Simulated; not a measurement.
## What a change does: single-point calculation on RbScS2

System: RbScS2 (R3m, 4 atoms in the cell).
Method of the first run: DFT PBEsol, scalar-relativistic, plane waves, PAW, no spin polarisation.

The structure derives from an entry of the Crystallography Open Database. Text and figures count atoms from 1; the logs count them from 0 in places.

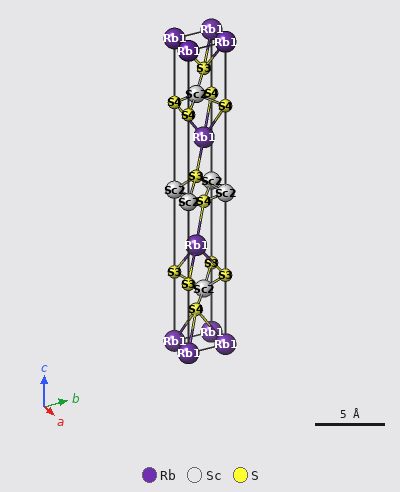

The input geometry (ball-and-stick view of the cell 3 times as large as that of the calculation, set on its symmetry axes, seen slightly off an axis; atoms are numbered from 1 in the order of the input).

**Input file, the first run**
```yaml
crystal:
  lattice:
    - [1.9149498498, 1.1055968112, 7.552]
    - [-1.9149498498, 1.1055968112, 7.552]
    - [0.0, -2.2111936225, 7.552]
  atoms:
    - { symbol: Rb, position: [0.0, 0.0, 0.0] }
    - { symbol: Sc, position: [0.5, 0.5, 0.5] }
    - { symbol: S, position: [0.22811, 0.22811, 0.22811] }
    - { symbol: S, position: [0.7884419068, 0.7884419068, 0.7884419068] }
basis:
  ecutwfc: 420
kpoints:
  mp_grid: { grid: [9, 9, 9] }
hamiltonian:
  xc: pbesol
scf:
  occupations: { method: gaussian, width: 0.02 }
output:
  forces: true
  stress: true
  eigenvalues: true
```

Launched with:
```bash
dft run input.yaml --threads 1 --pin off --max-ram 1331MiB --backend cpu --events-out ev --progress --plain --runs-dir out
```

Hardware: 1 thread of an x86-64 CPU, shared host.

**Output, shortened to warnings, some set-up lines, iterations and results (the first run)**
```
Basis set: ecut = 420 eV, 1885 PW (Γ), FFT grids on a1−a3, a2−a3, a3, exchange–correlation on 54×54×108 points (8 copies of the dense FFT grid, shifted against one another)
Symmetry: 6 space group operations
k-points: 85 of 729 (time reversal used)
Initial density: superposition of atomic densities (neutral atoms: chi_scale 0, normalization atom), corrected by the library's trained network
[...]
SCF iter   1: F=—  HF=-7104.783538 eV  |F-HF|=—  |Δ(HF+E_count)|=         —  Δρ=4.33e-3  dr2=3.13e-2  ethr=1.77e-3  ⟨swp⟩=6.2  Hψ=9487  notcnv=0
SCF iter   2: F=—  HF=-7104.775842 eV  |F-HF|=—  |Δ(HF+E_count)|=   7.70e-3  Δρ=1.75e-3  dr2=4.04e-3  ethr=9.77e-5  ⟨swp⟩=2.2  Hψ=3174  notcnv=0
SCF iter   3: F=—  HF=-7104.775091 eV  |F-HF|=—  |Δ(HF+E_count)|=   7.51e-4  Δρ=6.29e-4  dr2=5.34e-4  ethr=1.26e-5  ⟨swp⟩=2.8  Hψ=3191  notcnv=0
SCF iter   4: F=—  HF=-7104.775076 eV  |F-HF|=—  |Δ(HF+E_count)|=   1.50e-5  Δρ=2.17e-4  dr2=5.11e-5  ethr=1.67e-6  ⟨swp⟩=2.0  Hψ=2173  notcnv=0
SCF iter   5: F=—  HF=-7104.775104 eV  |F-HF|=—  |Δ(HF+E_count)|=   2.74e-5  Δρ=3.85e-5  dr2=2.07e-6  ethr=1.60e-7  ⟨swp⟩=2.2  Hψ=2301  notcnv=0
SCF iter   6: F=—  HF=-7104.775106 eV  |F-HF|=—  |Δ(HF+E_count)|=   2.04e-6  Δρ=1.24e-5  dr2=2.74e-7  ethr=6.45e-9  ⟨swp⟩=2.0  Hψ=2578  notcnv=0
SCF iter   7: F=-7104.775106 eV  HF=-7104.775106 eV  |F-HF|=2.58e-9  |Δ(HF+E_count)|=   1.36e-7  Δρ=3.63e-6  dr2=2.01e-8  ethr=3.13e-10  ⟨swp⟩=6.7  Hψ=8390  notcnv=0
SCF 1 converged in 7 iterations: F = -7104.775106 eV  dr2 = 2.01e-8
SCF converged after 7 iterations
Free energy (F): -7104.775106 eV
Harris-Foulkes:  -7104.775106 eV  (|F-HF|=2.58e-9)
Internal energy: -7104.775106 eV  (E = F + TS)
E sigma→0 (E₀):  -7104.775106 eV
Fermi energy:    7.595320 eV
--- Per-component energies (eV) ---
  E_band       = -237.135569
  E_kinetic    = 673.686062
  E_local      = -1911.846794  (includes V_loc(G=0)·N_el)
  E_nonlocal   = 313.270756
  E_hartree    = 647.826667
  E_xc         = -429.038664
  E_vxc        = -445.111640  (∫ρ·V_xc dr)
  E_paw        = -4668.960952  (= ΣΔE_a)
  E_vpaw       = -162.789117  (= ΣTr[D̂ρ^β])
  E_aug_tail   = 0.000012  (compensation charges beyond the density's cutoff)
  E_ewald      = -1730.088786
  E_core_change = 0.376594  (= ΣΔE_core)
  E_smearing   = -0.000000  (= −TS)
  E_closure    = 0.000000  (closes the sum)
  Σ components = -7104.775106   (vs F -7104.775106, Δ=0.00e0)
--- Forces (eV/Å), atoms counted from 1 ---
  atom   1  Rb     0.00000000     0.00000000    -0.01564851
  atom   2  Sc    -0.00000000    -0.00000000     1.70306445
  atom   3  S      0.00000000    -0.00000000     0.83091285
  atom   4  S     -0.00000000     0.00000000    -2.51832441
  max |Σ_I F_I| component: 4.38e-6 eV/Å
--- Stress (GPa, compression-positive) ---
        4.039548       0.000000      -0.000000
        0.000000       4.039548       0.000000
       -0.000000       0.000000       1.894294
  P = ⅓ Tr σ = 3.3245 GPa (33.245 kbar)
```

The second run used a changed input.

**The two runs side by side**

| quantity | the first run | the second run |
| --- | --- | --- |
| outcome | converged | converged |
| free energy per atom (eV) | −1776.1938 | −1776.3092 |
| gap on the mesh (eV) | 1.90 | 1.70 |
| pressure (GPa) | 3.32 | −0.78 |
| largest force (eV/Å) | 2.518 | 0.243 |
| SCF iterations | 7 | 6 |
| irreducible k-points | 85 | 85 |
| plane waves at Γ | 1885 | 1885 |
| wall time (shared host) | 5.9 s | 8.4 s |

What was changed in the input?

The change (lines with − go, lines with + come):
```diff
-    - { symbol: S, position: [0.7884419068, 0.7884419068, 0.7884419068] }
+    - { symbol: S, position: [0.7738762288, 0.7738762288, 0.7738762288] }
+  populations: true
```

With the same functional and potentials, the second run lies 115.5 meV per atom lower. The gap on the mesh goes from 1.90 to 1.70 eV. The pressure goes from 3.32 to −0.78 GPa. The largest force goes from 2.518 to 0.243 eV/Å. The SCF takes 6 iterations against 7.

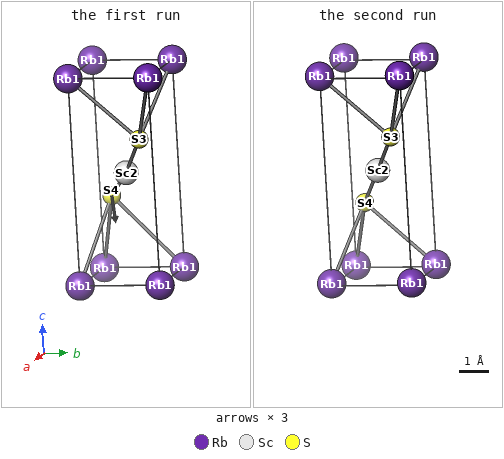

The two input geometries at one scale (ball-and-stick view of the reduced cell, seen slightly off an axis). The black arrows on the first give the shifts of the atoms relative to the cell, magnified 3 times. The atom that moves furthest is S4 (0.33 Å). Sc and Rb stay in place. The cell doesn't change. Among the contacts that change: Rb1–S4 3.536 → 3.285 Å, Sc2–S4 2.434 → 2.589 Å.

**Output, shortened to warnings, some set-up lines, iterations and results (the second run)**
```
Basis set: ecut = 420 eV, 1885 PW (Γ), FFT grids on a1−a3, a2−a3, a3, exchange–correlation on 54×54×108 points (8 copies of the dense FFT grid, shifted against one another)
Symmetry: 6 space group operations
k-points: 85 of 729 (time reversal used)
Initial density: superposition of atomic densities (neutral atoms: chi_scale 0, normalization atom), corrected by the library's trained network
[...]
SCF iter   1: F=—  HF=-7105.245220 eV  |F-HF|=—  |Δ(HF+E_count)|=         —  Δρ=4.28e-3  dr2=3.07e-2  ethr=1.77e-3  ⟨swp⟩=6.3  Hψ=9340  notcnv=0
SCF iter   2: F=—  HF=-7105.237749 eV  |F-HF|=—  |Δ(HF+E_count)|=   7.47e-3  Δρ=1.76e-3  dr2=3.96e-3  ethr=9.59e-5  ⟨swp⟩=2.0  Hψ=3177  notcnv=0
SCF iter   3: F=—  HF=-7105.236973 eV  |F-HF|=—  |Δ(HF+E_count)|=   7.77e-4  Δρ=6.72e-4  dr2=6.10e-4  ethr=1.24e-5  ⟨swp⟩=2.5  Hψ=3166  notcnv=0
SCF iter   4: F=—  HF=-7105.236947 eV  |F-HF|=—  |Δ(HF+E_count)|=   2.52e-5  Δρ=2.21e-4  dr2=4.75e-5  ethr=1.91e-6  ⟨swp⟩=2.0  Hψ=2210  notcnv=0
SCF iter   5: F=—  HF=-7105.236959 eV  |F-HF|=—  |Δ(HF+E_count)|=   1.20e-5  Δρ=3.54e-5  dr2=1.61e-6  ethr=1.48e-7  ⟨swp⟩=2.1  Hψ=2539  notcnv=0
SCF iter   6: F=-7105.236962 eV  HF=-7105.236962 eV  |F-HF|=3.58e-8  |Δ(HF+E_count)|=   2.30e-6  Δρ=7.68e-6  dr2=9.99e-8  ethr=3.13e-10  ⟨swp⟩=5.0  Hψ=9525  notcnv=0
SCF 1 converged in 6 iterations: F = -7105.236962 eV  dr2 = 9.99e-8
SCF converged after 6 iterations
Free energy (F): -7105.236962 eV
Harris-Foulkes:  -7105.236962 eV  (|F-HF|=3.58e-8)
Internal energy: -7105.236962 eV  (E = F + TS)
E sigma→0 (E₀):  -7105.236962 eV
Fermi energy:    7.242912 eV
--- Per-component energies (eV) ---
  E_band       = -239.545740
  E_kinetic    = 669.717866
  E_local      = -1791.886428  (includes V_loc(G=0)·N_el)
  E_nonlocal   = 312.472976
  E_hartree    = 587.936401
  E_xc         = -427.835727
  E_vxc        = -443.534619  (∫ρ·V_xc dr)
  E_paw        = -4668.499592  (= ΣΔE_a)
  E_vpaw       = -162.195102  (= ΣTr[D̂ρ^β])
  E_aug_tail   = 0.000012  (compensation charges beyond the density's cutoff)
  E_ewald      = -1787.519062
  E_core_change = 0.376594  (= ΣΔE_core)
  E_smearing   = -0.000000  (= −TS)
  E_closure    = -0.000000  (closes the sum)
  Σ components = -7105.236962   (vs F -7105.236962, Δ=0.00e0)
--- Forces (eV/Å), atoms counted from 1 ---
  atom   1  Rb     0.00000000    -0.00000000     0.01676909
  atom   2  Sc    -0.00000000    -0.00000000     0.20206860
  atom   3  S      0.00000000    -0.00000000     0.02367589
  atom   4  S     -0.00000000     0.00000000    -0.24251107
  max |Σ_I F_I| component: 2.50e-6 eV/Å
--- Stress (GPa, compression-positive) ---
       -0.713169       0.000000      -0.000000
        0.000000      -0.713169       0.000000
       -0.000000       0.000000      -0.907438
  P = ⅓ Tr σ = -0.7779 GPa (-7.779 kbar)
--- Löwdin populations: 4 sites ---
  site symbol       q [e]
     0     Rb      8.2577
     1     Sc     10.1556
     2      S      6.7157
     3      S      6.7014
  spilling = 0.005302 (of n_electrons = 32.000000)
```
